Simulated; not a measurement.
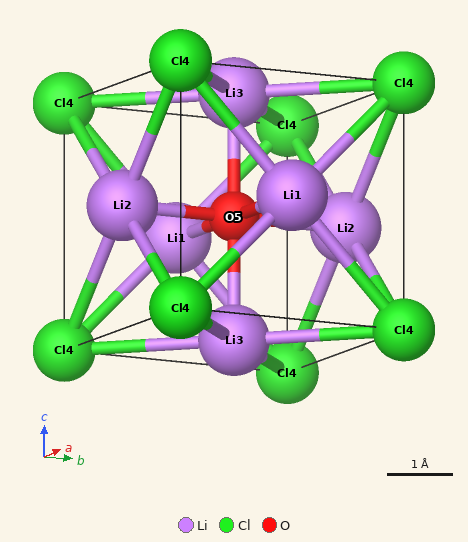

Figure 1. The structure as given in the input (ball-and-stick view of the cell of the calculation, seen at an oblique angle; atoms are numbered from 1 in the order of the input). An atom can appear more than once, as a periodic image.

# Li₃ClO: one change and its effect

System: Li₃ClO (Pm-3m, 5 atoms in the cell).
Method of run 1: DFT, r2SCAN, plane waves, PAW, no spin polarisation.

The structure derives from a Materials Project entry. The geometry comes from this level: PBE. Text and figures count atoms from 1; the logs count them from 0 in places.

Input, run 1:
```yaml
crystal:
  lattice:
    - [3.886615402, 0.0, 0.0]
    - [0.0, 3.886615402, 0.0]
    - [0.0, 0.0, 3.886615402]
  atoms:
    - { symbol: Li, position: [0.0, 0.5, 0.5] }
    - { symbol: Li, position: [0.5, 0.0, 0.5] }
    - { symbol: Li, position: [0.5, 0.5, 0.0] }
    - { symbol: Cl, position: [0.0, 0.0, 0.0] }
    - { symbol: O, position: [0.5, 0.5, 0.5] }
kpoints:
  mp_grid: { grid: [6, 6, 6] }
hamiltonian:
  xc: r2scan
scf:
  occupations: { method: fermi_dirac, width: 0.02 }
relax:
  f_tol: 0.005
  cell: {}
output:
  write_density: true
  write_potential: true
  elf: true
  volumetric_format: npy
```

Command:
```bash
dft run input.yaml --threads 4 --pin off --max-ram 5529MiB --backend cpu --events-out ev --progress --plain --runs-dir out
```

Hardware: 4 threads of Intel Xeon @ 2.90GHz (Ice Lake), 192 GiB of memory available, shared host.

Output, shortened to warnings, some set-up lines, iterations and results (run 1):
```
Basis set: ecut = 500 eV, 1503 PW (Γ), exchange–correlation on 120×120×120 points (64 copies of the dense FFT grid, shifted against one another)
Symmetry: 48 space group operations
k-points: 20 of 216
Initial density: superposition of atomic densities (neutral atoms: chi_scale 0, normalization atom), corrected by the library's trained network
[...]
SCF iter   1: F=—  HF=-2274.751073 eV  |F-HF|=—  |Δ(HF+E_count)|=         —  Δρ=6.01e-3  dr2=2.16e-2  dr2_τ=6.35e-2  ethr=1.77e-3  ⟨swp⟩=6.4  Hψ=1707  notcnv=0
SCF iter   2: F=—  HF=-2274.859052 eV  |F-HF|=—  |Δ(HF+E_count)|=   1.08e-1  Δρ=3.43e-3  dr2=3.44e-3  dr2_τ=5.66e-4  ethr=9.80e-5  ⟨swp⟩=2.9  Hψ=785  notcnv=0  defer=19
SCF iter   3: F=—  HF=-2274.859049 eV  |F-HF|=—  |Δ(HF+E_count)|=   3.28e-6  Δρ=1.15e-3  dr2=6.83e-4  dr2_τ=4.70e-5  ethr=1.56e-5  ⟨swp⟩=2.0  Hψ=382  notcnv=0  defer=19
SCF iter   4: F=—  HF=-2274.859023 eV  |F-HF|=—  |Δ(HF+E_count)|=   2.58e-5  Δρ=2.86e-4  dr2=3.91e-5  dr2_τ=5.07e-6  ethr=3.11e-6  ⟨swp⟩=2.0  Hψ=364  notcnv=0  defer=19
SCF iter   5: F=—  HF=-2274.859025 eV  |F-HF|=—  |Δ(HF+E_count)|=   1.83e-6  Δρ=5.45e-5  dr2=1.68e-6  dr2_τ=1.52e-7  ethr=1.78e-7  ⟨swp⟩=2.0  Hψ=366  notcnv=0  defer=19
[... 22 lines ...]
SCF iter   4: F=—  HF=-2274.867110 eV  |F-HF|=—  |Δ(HF+E_count)|=  1.96e-10  Δρ=6.97e-7  dr2=2.19e-10  dr2_τ=3.24e-11  ethr=3.14e-11  ⟨swp⟩=2.1  Hψ=480  notcnv=0
SCF iter   5: F=—  HF=-2274.867110 eV  |F-HF|=—  |Δ(HF+E_count)|=  1.80e-10  Δρ=3.18e-7  dr2=5.06e-11  dr2_τ=3.10e-12  ethr=1.00e-12  ⟨swp⟩=5.3  Hψ=1268  notcnv=0
SCF iter   6: F=-2274.867110 eV  HF=-2274.867110 eV  |F-HF|=1.82e-12  |Δ(HF+E_count)|=  5.91e-11  Δρ=6.58e-8  dr2=6.63e-13  dr2_τ=3.06e-13  ethr=1.00e-12  ⟨swp⟩=5.0  Hψ=1195  …
SCF 4 converged in 6 iterations: F = -2274.867110 eV  dr2 = 6.63e-13
relax step   4: F+E_penalty+E_count = -2274.86711043 eV  Δ(F+E_penalty+E_count) = +2.987e-4 eV  max|allowed force component| = 9.992e-31 eV/Å  Δτ_max = 0.0000 Å  P = +0.040 …
basis re-selected at this cell: Δ(F+E_penalty+E_count) = +2.987e-4 eV, ΔP = +0.005 GPa vs the last step (what re-selecting the basis moved, of the pressure what is left beyond the Pulay correction that the steps carried, after the strain that the cell walked since its last selection, with what the …
SCF converged after 6 iterations
Free energy (F): -2274.867110 eV
Harris-Foulkes:  -2274.867110 eV  (|F-HF|=1.82e-12)
Internal energy: -2274.867110 eV  (E = F + TS)
E sigma→0 (E₀):  -2274.867110 eV
Fermi energy:    5.872925 eV
--- Per-component energies (eV) ---
  E_band       = -287.214753
  E_kinetic    = 407.870016
  E_local      = -919.020537  (includes V_loc(G=0)·N_el)
  E_nonlocal   = -23.727747
  E_hartree    = 300.557906
  E_xc         = -212.255873
  E_vxc        = -290.379131  (∫ρ·V_xc dr)
  E_paw        = -892.165278  (= ΣΔE_a)
  E_vpaw       = -80.218712  (= ΣTr[D̂ρ^β])
  E_aug_tail   = 0.000923  (compensation charges beyond the density's cutoff)
  E_vtau       = 17.144616  (kinetic-family band-sum trace: ∫τ·v_τ [+ j·A + Jᵃ·Aᵃ] dr)
  E_ewald      = -935.958174
  E_core_change = -0.168348  (= ΣΔE_core)
  E_smearing   = -0.000000  (= −TS)
  E_closure    = -0.000000  (closes the sum)
  Σ components = -2274.867110   (vs F -2274.867110, Δ=0.00e0)
--- Forces (eV/Å), atoms counted from 1 ---
  atom   1  Li     0.00000000     0.00000000     0.00000000
  atom   2  Li     0.00000000     0.00000000     0.00000000
  atom   3  Li     0.00000000     0.00000000     0.00000000
  atom   4  Cl     0.00000000     0.00000000     0.00000000
  atom   5  O      0.00000000     0.00000000     0.00000000
  max |Σ_I F_I| component: 2.89e-30 eV/Å
--- Stress (GPa, compression-positive) ---
        0.040410      -0.000000      -0.000000
       -0.000000       0.040410      -0.000000
       -0.000000      -0.000000       0.040410
  P = ⅓ Tr σ = 0.0404 GPa (0.404 kbar)
--- Relaxed structure (3 steps of the walk, 3 accepted, 1 SCFs on fresh bases) ---
  F+E_penalty+E_count = -2274.86711043 eV   max|allowed force component| = 9.992e-31 eV/Å   (the final SCF, on the basis selected at the relaxed cell)
  cell:  # Å, volume = 57.0203 Å³
    - [3.8489580334135733, 1.1234591342258874e-34, -2.8888949165808538e-34]
    - [-1.4444474582904269e-34, 3.848958033413574, 0.0]
    - [-2.8888949165808538e-34, 0.0, 3.848958033413574]
  atoms:
[...]
```

Run 2 used a changed input.

The two runs side by side:

```csv
quantity,run 1,run 2
outcome,converged,converged
free energy per atom (eV),−454.9734,−447.4597
gap on the mesh (eV),5.61,4.75
pressure (GPa),0.04,−0.03
volume per atom (Å³),11.40,11.33
largest force (eV/Å),0.000,0.000
SCF iterations,24,23
irreducible k-points,20,20
wall time (shared host),4.5 s,2.1 s
```

Which change of the input explains these differences?

The change (lines with − go, lines with + come):
```diff
-  xc: r2scan
+  xc: pbesol
```

The total energies belong to different methods, so their difference says nothing on which is more stable or more accurate. The gap on the mesh goes from 5.61 to 4.75 eV. The volume per atom goes from 11.40 to 11.33 Å³. The functional changes from r2SCAN to PBEsol. The SCF takes 23 iterations over all geometry steps against 24. The default cutoff goes from 500 to 420 eV with the change. On the same kind of shared host run 2 took about 0.47 times as long.

Output, shortened to warnings, some set-up lines, iterations and results (run 2):
```
Basis set: ecut = 420 eV, 1189 PW (Γ), exchange–correlation on 54×54×54 points (8 copies of the dense FFT grid, shifted against one another)
Symmetry: 48 space group operations
k-points: 20 of 216
Initial density: superposition of atomic densities (neutral atoms: chi_scale 0, normalization atom), corrected by the library's trained network
[...]
SCF iter   1: F=—  HF=-2237.299406 eV  |F-HF|=—  |Δ(HF+E_count)|=         —  Δρ=9.04e-3  dr2=4.30e-2  ethr=1.77e-3  ⟨swp⟩=6.5  Hψ=1602  notcnv=0
SCF iter   2: F=—  HF=-2237.286830 eV  |F-HF|=—  |Δ(HF+E_count)|=   1.26e-2  Δρ=3.32e-3  dr2=5.12e-3  ethr=1.96e-4  ⟨swp⟩=2.0  Hψ=703  notcnv=0  defer=17
SCF iter   3: F=—  HF=-2237.285513 eV  |F-HF|=—  |Δ(HF+E_count)|=   1.32e-3  Δρ=1.07e-3  dr2=7.43e-4  ethr=2.33e-5  ⟨swp⟩=2.0  Hψ=466  notcnv=0  defer=19
SCF iter   4: F=—  HF=-2237.285367 eV  |F-HF|=—  |Δ(HF+E_count)|=   1.46e-4  Δρ=3.03e-4  dr2=4.27e-5  ethr=3.38e-6  ⟨swp⟩=3.0  Hψ=566  notcnv=0  defer=19
SCF iter   5: F=—  HF=-2237.285622 eV  |F-HF|=—  |Δ(HF+E_count)|=   2.55e-4  Δρ=8.08e-5  dr2=6.12e-6  ethr=1.94e-7  ⟨swp⟩=2.0  Hψ=521  notcnv=0  defer=19
[... 21 lines ...]
SCF iter   4: F=—  HF=-2237.298516 eV  |F-HF|=—  |Δ(HF+E_count)|=   2.39e-7  Δρ=2.61e-6  dr2=3.01e-9  ethr=6.22e-10  ⟨swp⟩=2.0  Hψ=480  notcnv=0
SCF iter   5: F=—  HF=-2237.298516 eV  |F-HF|=—  |Δ(HF+E_count)|=   2.68e-9  Δρ=7.81e-7  dr2=3.42e-10  ethr=1.37e-11  ⟨swp⟩=2.7  Hψ=568  notcnv=0
SCF iter   6: F=-2237.298516 eV  HF=-2237.298516 eV  |F-HF|=4.55e-12  |Δ(HF+E_count)|=  1.56e-10  Δρ=1.91e-7  dr2=8.04e-12  ethr=1.00e-12  ⟨swp⟩=5.1  Hψ=1203  notcnv=0
SCF 4 converged in 6 iterations: F = -2237.298516 eV  dr2 = 8.04e-12
relax step   4: F+E_penalty+E_count = -2237.29851615 eV  Δ(F+E_penalty+E_count) = +2.363e-3 eV  max|allowed force component| = 6.002e-30 eV/Å  Δτ_max = 0.0000 Å  P = -0.029 …
basis re-selected at this cell: Δ(F+E_penalty+E_count) = +2.363e-3 eV, ΔP = -0.076 GPa vs the last step (what re-selecting the basis moved, of the pressure what is left beyond the Pulay correction that the steps carried, after the strain that the cell walked since its last selection, with what the …
SCF converged after 6 iterations
Free energy (F): -2237.298516 eV
Harris-Foulkes:  -2237.298516 eV  (|F-HF|=4.55e-12)
Internal energy: -2237.298516 eV  (E = F + TS)
E sigma→0 (E₀):  -2237.298516 eV
Fermi energy:    5.725271 eV
--- Per-component energies (eV) ---
  E_band       = -265.304629
  E_kinetic    = 405.467389
  E_local      = -912.007326  (includes V_loc(G=0)·N_el)
  E_nonlocal   = -21.770679
  E_hartree    = 295.521943
  E_xc         = -213.418348
  E_vxc        = -259.859220  (∫ρ·V_xc dr)
  E_paw        = -853.103102  (= ΣΔE_a)
  E_vpaw       = -68.181168  (= ΣTr[D̂ρ^β])
  E_aug_tail   = 0.002549  (compensation charges beyond the density's cutoff)
  E_ewald      = -938.104663
  E_core_change = 0.113720  (= ΣΔE_core)
  E_smearing   = -0.000000  (= −TS)
  E_closure    = -0.000000  (closes the sum)
  Σ components = -2237.298516   (vs F -2237.298516, Δ=0.00e0)
--- Forces (eV/Å), atoms counted from 1 ---
  atom   1  Li    -0.00000000     0.00000000     0.00000000
  atom   2  Li    -0.00000000     0.00000000    -0.00000000
  atom   3  Li     0.00000000    -0.00000000     0.00000000
  atom   4  Cl     0.00000000    -0.00000000     0.00000000
  atom   5  O     -0.00000000     0.00000000     0.00000000
  max |Σ_I F_I| component: 7.05e-30 eV/Å
--- Stress (GPa, compression-positive) ---
       -0.028879       0.000000       0.000000
        0.000000      -0.028879       0.000000
        0.000000       0.000000      -0.028879
  P = ⅓ Tr σ = -0.0289 GPa (-0.289 kbar)
--- Relaxed structure (3 steps of the walk, 3 accepted, 1 SCFs on fresh bases) ---
  F+E_penalty+E_count = -2237.29851615 eV   max|allowed force component| = 6.002e-30 eV/Å   (the final SCF, on the basis selected at the relaxed cell)
  cell:  # Å, volume = 56.6298 Å³
    - [3.840151185677135, 3.2901303216615278e-34, 1.925929944387236e-34]
    - [3.2901303216615278e-34, 3.840151185677135, -3.209883240645393e-35]
    - [7.0617431294198645e-34, -3.209883240645393e-35, 3.840151185677135]
  atoms:
[...]
```
